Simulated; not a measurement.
**Run report: TlCrS$_{2}$, geometry relaxation (part 1 of 2)**

- system: TlCrS$_{2}$ (4 atoms in the cell)
- method: DFT PBE+D3(BJ), scalar-relativistic, plane waves, PAW, spin-polarised

The structure derives from an entry of the Crystallography Open Database. Figures and captions count atoms from 1; the log counts them from 0 in places.

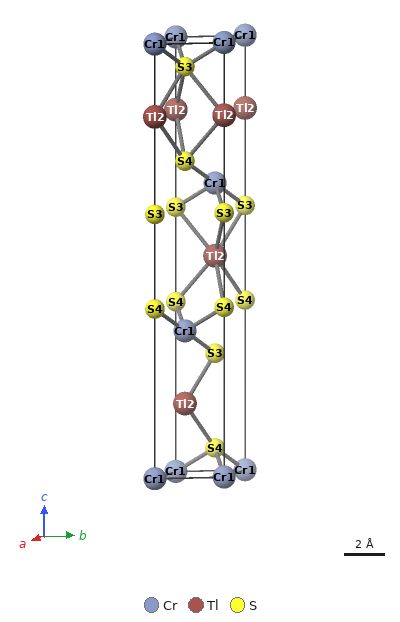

Fig. 1: The structure as given in the input (ball-and-stick view of the cell 3 times as large as that of the calculation, set on its symmetry axes, seen slightly off an axis; atoms are numbered from 1 in the order of the input). An atom can appear more than once, as a periodic image.

## Summary

| quantity | value |
| --- | --- |
| outcome | converged |
| space group (tolerance 0.01 Å) | R3m (160) |
| electrons treated | 39 |
| free energy | −16629.9446 eV |
| Fermi energy | 9.647 eV |
| gap on the k-point mesh | 0.06 eV |
| net moment of the cell | 3.00 μB |
| integrated absolute moment | 3.31 μB |
| pressure | 0.08 GPa |
| final volume | 81.20 Å³ |
| largest force (length of the vector) at the end | 0.006 eV/Å |
| final cell | a = 7.619 Å, b = 7.619 Å, c = 7.619 Å, α = 27.14°, β = 27.14°, γ = 27.14° |
| hardware | 2 threads of Intel Xeon (Sapphire Rapids), 16 GiB of memory available, shared host |
| wall time | 76 s (CPU time 2.5 min) |
| peak memory | 0.91 GiB |

Semilocal DFT without U tends to delocalise the d electrons of such compounds and to underestimate the gap. Spin–orbit coupling is left out, which matters for Tl.

## The input
```yaml
crystal:
  lattice:
    - [1.7878147186, 1.0321953091, 7.3340618571]
    - [-1.7878147186, 1.0321953091, 7.3340618571]
    - [0.0, -2.0643906181, 7.3340618571]
  atoms:
    - { symbol: Cr, position: [-0.0004343946, -0.0004343946, -0.0004343946], spin: 2.97 }
    - { symbol: Tl, position: [0.1669120109, 0.1669120109, 0.1669120109] }
    - { symbol: S, position: [0.3913122126, 0.3913122126, 0.3913122126] }
    - { symbol: S, position: [0.6089101711, 0.6089101711, 0.6089101711] }
basis:
  ecutwfc: 420
kpoints:
  mp_grid: { grid: [12, 12, 12] }
hamiltonian:
  xc: pbe
  dispersion: d3bj
scf:
  occupations: { method: gaussian, width: 0.01 }
output:
  forces: true
  stress: true
  eigenvalues: true
  populations: true
  write_density: true
  write_potential: true
  elf: true
  volumetric_format: npy
magnetization:
  spin_polarized: true
relax:
  adjacent_minimum: "off"
  f_tol: 0.02
  max_steps: 70
  cell: { stress_tol: 0.1 }
```

Launch command:
```bash
dft run input.yaml --threads 2 --pin off --max-ram 5120MiB --backend cpu --events-out ev --progress --plain --runs-dir out
```

## The program's output
```
basis.fft_grid_basis auto: the FFT boxes are laid along the combinations [[1, -1, 0], [0, 1, 0], [0, -1, 1]] of the cell's own vectors, 3.576, 7.619 and 3.576 Å long. The dense box has 24×54×24 points. Along the cell's own vectors, as sized, it would have 54×54×54, 5.06 times as many. Of the 6 symmetry operations that the crystal satisfies within crystal.symmetry.tolerance (time reversal apart; of a slab, those that keep its plane) the dense box along the cell's own vectors carries 6, and the one as laid loses 4 of those. basis.fft_grid_basis: typed keeps the cell's own vectors: state it where this run's energies or levels are differenced outside the engine with another run's, or held beside a run that keeps those vectors. Those combinations have planes normal to reciprocal vector 3, as the cell's own vectors have. Each planar average written beside output.write_density, output.write_potential has a row for each plane of the box: 24. The volumetric files lie along those combinations, not along the cell's own vectors: a cube or XSF file states them, and fields.json those of NumPy files.
Engine: dft, x86_64-unknown-linux-gnu
Pseudopotentials: kind: paw
Pseudopotential: Cr, paw, valence charge 14, recommended cutoff 420 eV (normal), Cr.paw
Pseudopotential: Tl, paw, valence charge 13, recommended cutoff 420 eV (normal), Tl.paw
Pseudopotential: S, paw, valence charge 6, recommended cutoff 420 eV (normal), S.paw
Functional definition: PBE
  parameter kappa = 0.804
  parameter beta = 0.06672455060314922
  exchange = pbe_x(kappa = kappa, mu = beta*pi^2/3)
  correlation = pbe_c(beta = beta)
Crystal: 4 atoms, lattice volume = 81.205 Å³
Basis set: ecut = 420 eV, 1555 PW (Γ), FFT grids on a1−a2, a2, −a2+a3, exchange–correlation on 48×108×48 points (8 copies of the dense FFT grid, shifted against one another)
Bands: 26, of which v1, the nominal top of the filled ones, is band 20 counted from 1 (19 counted from 0)
Symmetry: 6 space group operations
Space group: R3m (ITA 160), of the structure as read, at distance tolerance 4.3e-5 Å
Magnetic group: BNS 160.65 (UNI 1295), of the structure as read, at distance tolerance 4.3e-5 Å
k-points: 189 of 1728 (time reversal used)
Non-local potential: Cr, projectors of the file, l = 0: 3, l = 1: 2, l = 2: 3, l = 3: 1
Non-local potential: Tl, projectors of the file, l = 0: 2, l = 1: 2, l = 2: 2, l = 3: 1
Non-local potential: S, projectors of the file, l = 0: 2, l = 1: 2, l = 2: 2
PAW form: soft (Blöchl's): semilocal exchange-correlation on the pseudo side does not see the compensation charge
PAW one-centre angular grid: Cr, 590 points (default); XC on 64 Gauss nodes
PAW one-centre angular grid: Tl, 590 points (default); XC on 64 Gauss nodes
PAW one-centre angular grid: S, 110 points (default); XC on 64 Gauss nodes
Initial density: superposition of atomic densities (chi_scale 0.1, normalization cell, long waves kept (reshape's long-wave potential 0.32 eV rms))
Starting moments: Σ|m| = 2.97 μB on 1 of 4 sites
Initial wavefunctions: pseudopotential atomic-orbital guess
Functional: x = pbe(κ = 0.804, μ = 0.2195149727645171), c = pbe(β = 0.06672455060314922)
SCF iter   1: F=—  HF=-16630.157554 eV  |F-HF|=—  |Δ(HF+E_count)|=         —  Δρ=3.13e-2 (↑3.08e-2 ↓3.13e-2)  dr2=3.28e0  dr2_m=1.18e-1  M=2.864 μB ∫|m|=3.053 μB  β_m=0.30  ethr=3.10e-3  ⟨swp⟩=6.0  Hψ=40525  notcnv=0
Mixer restart at iter 1: flushing history
preconditioner: auto → Kerker (q_TF=auto, 2.414 Å⁻¹)  [metal: Δε(μ)=0.002 eV  Ē_g=10.271 eV  σ=0.010 eV  W_gap=0.10  n_scr=22 (ndim 8)  ℏωp=22.9 eV  f_vac=0.000  D(μ)=3.23/eV (n_scr^D=30)]
spin=Collinear: Kerker preconditioning applied to the charge; magnetization (m = ρ↑ − ρ↓) channel mixes plain (no charge-response kernel on spin).
SCF iter   2: F=—  HF=-16630.015856 eV  |F-HF|=—  |Δ(HF+E_count)|=   1.42e-1  Δρ=2.08e-2 (↑1.72e-2 ↓2.08e-2)  dr2=8.72e-1  dr2_m=1.24e-1  M=2.931 μB ∫|m|=3.132 μB  β_m=0.44  ethr=3.10e-3  ⟨swp⟩=2.2  Hψ=16612  notcnv=0  defer=507
preconditioner: auto → Resta (q_TF=auto, 2.414 Å⁻¹)  ε∞=6.2  [insulator: Δε(μ)=0.012 eV  Ē_g=10.105 eV  σ=0.010 eV  W_gap=0.59  n_scr=22 (ndim 8)  ℏωp=22.9 eV  f_vac=0.000  D(μ)=1.06/eV (n_scr^D=2)  ε∞_Penn≈6.2]
spin=Collinear: Resta preconditioning applied to the charge; magnetization (m = ρ↑ − ρ↓) channel mixes plain (no charge-response kernel on spin).
SCF iter   3: F=—  HF=-16629.933862 eV  |F-HF|=—  |Δ(HF+E_count)|=   8.20e-2  Δρ=1.07e-2 (↑1.07e-2 ↓9.19e-3)  dr2=8.51e-2  dr2_m=5.17e-2  M=2.990 μB ∫|m|=3.214 μB  β_m=0.65  ethr=2.24e-3  ⟨swp⟩=2.0  Hψ=13637  notcnv=0  defer=509
SCF iter   4: F=—  HF=-16629.941001 eV  |F-HF|=—  |Δ(HF+E_count)|=         —  Δρ=3.88e-3 (↑3.88e-3 ↓9.28e-4)  dr2=1.43e-2  dr2_m=3.09e-3  M=3.000 μB ∫|m|=3.295 μB  β_m=0.65  ethr=2.18e-4  ⟨swp⟩=2.6  Hψ=20975  notcnv=0  defer=547
Mixer restart at iter 4: flushing history
SCF iter   5: F=—  HF=-16629.944792 eV  |F-HF|=—  |Δ(HF+E_count)|=         —  Δρ=8.13e-4 (↑7.69e-4 ↓8.13e-4)  dr2=1.46e-3  dr2_m=6.45e-5  M=3.000 μB ∫|m|=3.295 μB  β_m=0.65  ethr=3.66e-5  ⟨swp⟩=2.6  Hψ=20218  notcnv=0  defer=545
Mixer restart at iter 5: flushing history
SCF iter   6: F=—  HF=-16629.944462 eV  |F-HF|=—  |Δ(HF+E_count)|=   3.30e-4  Δρ=1.08e-3 (↑1.08e-3 ↓2.88e-4)  dr2=1.60e-3  dr2_m=1.85e-4  M=3.000 μB ∫|m|=3.304 μB  β_m=0.61  ethr=3.74e-6  ⟨swp⟩=2.2  Hψ=19254  notcnv=0  defer=542
SCF iter   7: F=—  HF=-16629.944461 eV  |F-HF|=—  |Δ(HF+E_count)|=   1.14e-6  Δρ=2.51e-4 (↑2.51e-4 ↓2.31e-4)  dr2=2.14e-4  dr2_m=9.67e-6  M=3.000 μB ∫|m|=3.302 μB  β_m=0.78  ethr=3.74e-6  ⟨swp⟩=2.1  Hψ=16827  notcnv=0  defer=542
SCF iter   8: F=—  HF=-16629.944562 eV  |F-HF|=—  |Δ(HF+E_count)|=   1.01e-4  Δρ=1.45e-4 (↑1.45e-4 ↓7.97e-5)  dr2=4.52e-5  dr2_m=1.46e-6  M=3.000 μB ∫|m|=3.304 μB  β_m=0.89  ethr=5.49e-7  ⟨swp⟩=2.0  Hψ=15601  notcnv=0  defer=542
SCF iter   9: F=—  HF=-16629.944576 eV  |F-HF|=—  |Δ(HF+E_count)|=   1.35e-5  Δρ=1.84e-5 (↑1.84e-5 ↓1.31e-5)  dr2=1.14e-6  dr2_m=4.40e-8  M=3.000 μB ∫|m|=3.305 μB  β_m=0.92  ethr=1.16e-7  ⟨swp⟩=2.0  Hψ=13379  notcnv=0  defer=542
SCF iter  10: F=—  HF=-16629.944577 eV  |F-HF|=—  |Δ(HF+E_count)|=   1.25e-6  Δρ=1.13e-5 (↑1.13e-5 ↓6.97e-6)  dr2=3.57e-7  dr2_m=6.79e-9  M=3.000 μB ∫|m|=3.305 μB  β_m=0.96  ethr=2.92e-9  ⟨swp⟩=2.5  Hψ=15633  notcnv=0  defer=544
SCF iter  11: F=—  HF=-16629.944577 eV  |F-HF|=—  |Δ(HF+E_count)|=   8.71e-8  Δρ=1.86e-6 (↑1.86e-6 ↓1.37e-6)  dr2=7.60e-9  dr2_m=4.53e-10  M=3.000 μB ∫|m|=3.305 μB  β_m=0.95  ethr=9.14e-10  ⟨swp⟩=2.0  Hψ=13020  notcnv=0  defer=544
SCF iter  12: F=-16629.944577 eV  HF=-16629.944577 eV  |F-HF|=3.41e-9  |Δ(HF+E_count)|=   4.70e-9  Δρ=1.24e-6 (↑1.24e-6 ↓7.88e-7)  dr2=4.67e-9  dr2_m=4.52e-11  M=3.000 μB ∫|m|=3.305 μB  ethr=1.95e-11  ⟨swp⟩=10.0  Hψ=56550  notcnv=0
WARN: dispersion: an atom stands within reach of a switch of its C6 between two reference coordination numbers of its element: through that C6 alone, e_disp changes by 0.025 eV or more while the distances to its neighbours run over a stretch of 0.05 Å that contains this geometry (sites counted from 0 in the run's list of atoms or, in a supercell that it derives, in that cell's: here a list of 4) — site 0 (Cr): coordination number 6.158 (about 5.93 to 6.39 with every neighbour 0.05 Å farther or nearer), switch near 6.223 between the references 1.827 (weight 0.99) and 10.619 (weight 0.01), e_disp changing by some 0.23 eV. This is how the published method behaves, and the energy and the forces stay consistent. Where you compare this geometry's total energy with another's, compare their components.e_disp too, and, where the geometries are yours to choose, keep both on one side of the switch, which a site's coordination number tells: a relaxation that ends in reach of it can search the other side under relax.adjacent_minimum: search, except where no move that the cell, the constraints and the symmetry allow carries the atom there
SCF 1 converged in 12 iterations: F = -16629.944577 eV  dr2 = 4.67e-9
  greatest PAW one-centre occupation: 1.000 electrons in one spin orbital (limit 2), on the Cr atom at site 0 (counted from 0), in its partial waves of l = 0
relax step   1: F+E_penalty+E_count = -16629.94457691 eV  Δ(F+E_penalty+E_count) = +0.000e0 eV  max|allowed force component| = 5.661e-3 eV/Å  Δτ_max = 0.0000 Å  P = +0.077 GPa  Ω = 81.205 Å³  (12 SCF iters, dr2 threshold 1.00e-7 eV, accepted)
Initial density: handed on by an earlier stage of this run
Starting moments: Σ|m| = 2.97 μB on 1 of 4 sites; this step starts from the density that it was given
Initial wavefunctions: pseudopotential atomic-orbital guess (no wavefunctions were taken with the density)
iter 1 solved again at ethr=1.13e-7 eV; its pass at ethr=3.10e-3 eV (dr2=4.40e-5 eV) is discarded
SCF iter   1: F=—  HF=-16629.944578 eV  |F-HF|=—  |Δ(HF+E_count)|=         —  Δρ=5.36e-7 (↑5.36e-7 ↓4.38e-7)  dr2=7.92e-10  dr2_m=2.67e-11  M=3.000 μB ∫|m|=3.305 μB  β_m=0.65  ethr=1.13e-7  ⟨swp⟩=3.0  Hψ=69672  notcnv=0
eigensolver tolerance schedule: the retry pair's looser diagonalisation over-reported the residual by 55507.25 of it (diagonalisation noise at an unbounded share of the residual, at the tolerance the schedule requests for it); recorded, not acted on — ethr = c·dr2/N_el stays at c = 1.0e-1
preconditioner: auto → Resta (q_TF=auto, 2.414 Å⁻¹)  ε∞=6.3  [insulator: Δε(μ)=0.055 eV  Ē_g=9.975 eV  σ=0.010 eV  W_gap=1.00  n_scr=22 (ndim 8)  ℏωp=22.9 eV  f_vac=0.000  D(μ)=0.00/eV (n_scr^D=0)  ε∞_Penn≈6.3]
spin=Collinear: Resta preconditioning applied to the charge; magnetization (m = ρ↑ − ρ↓) channel mixes plain (no charge-response kernel on spin).
SCF iter   2: F=—  HF=-16629.944577 eV  |F-HF|=—  |Δ(HF+E_count)|=   1.14e-6  Δρ=2.72e-7 (↑2.72e-7 ↓2.64e-7)  dr2=3.40e-10  dr2_m=1.42e-12  M=3.000 μB ∫|m|=3.305 μB  β_m=0.65  ethr=2.03e-12  ⟨swp⟩=3.2  Hψ=22854  notcnv=0
SCF iter   3: F=—  HF=-16629.944577 eV  |F-HF|=—  |Δ(HF+E_count)|=  1.46e-10  Δρ=1.65e-7 (↑1.36e-7 ↓1.65e-7)  dr2=9.53e-11  dr2_m=2.39e-12  M=3.000 μB ∫|m|=3.305 μB  β_m=0.82  ethr=1.00e-12  ⟨swp⟩=2.4  Hψ=12861  notcnv=0
SCF iter   4: F=-16629.944577 eV  HF=-16629.944577 eV  |F-HF|=3.64e-12  |Δ(HF+E_count)|=  8.00e-11  Δρ=5.63e-8 (↑5.63e-8 ↓4.05e-8)  dr2=1.34e-11  dr2_m=3.50e-13  M=3.000 μB ∫|m|=3.305 μB  ethr=1.00e-12  ⟨swp⟩=4.0  Hψ=41546  notcnv=0
WARN: dispersion: an atom stands within reach of a switch of its C6 between two reference coordination numbers of its element: through that C6 alone, e_disp changes by 0.025 eV or more while the distances to its neighbours run over a stretch of 0.05 Å that contains this geometry (sites counted from 0 in the run's list of atoms or, in a supercell that it derives, in that cell's: here a list of 4) — site 0 (Cr): coordination number 6.158 (about 5.93 to 6.39 with every neighbour 0.05 Å farther or nearer), switch near 6.223 between the references 1.827 (weight 0.99) and 10.619 (weight 0.01), e_disp changing by some 0.23 eV. This is how the published method behaves, and the energy and the forces stay consistent. Where you compare this geometry's total energy with another's, compare their components.e_disp too, and, where the geometries are yours to choose, keep both on one side of the switch, which a site's coordination number tells: a relaxation that ends in reach of it can search the other side under relax.adjacent_minimum: search, except where no move that the cell, the constraints and the symmetry allow carries the atom there
SCF 2 converged in 4 iterations: F = -16629.944577 eV  dr2 = 1.34e-11
relax step   2: F+E_penalty+E_count = -16629.94457692 eV  Δ(F+E_penalty+E_count) = -3.354e-9 eV  max|allowed force component| = 5.661e-3 eV/Å  Δτ_max = 0.0000 Å  P = +0.077 GPa  Ω = 81.205 Å³  stress off target by 8.82e-2 GPa  SCF on the basis re-selected at this cell (its energy is not comparable with the rows above)  (4 SCF iters)
```
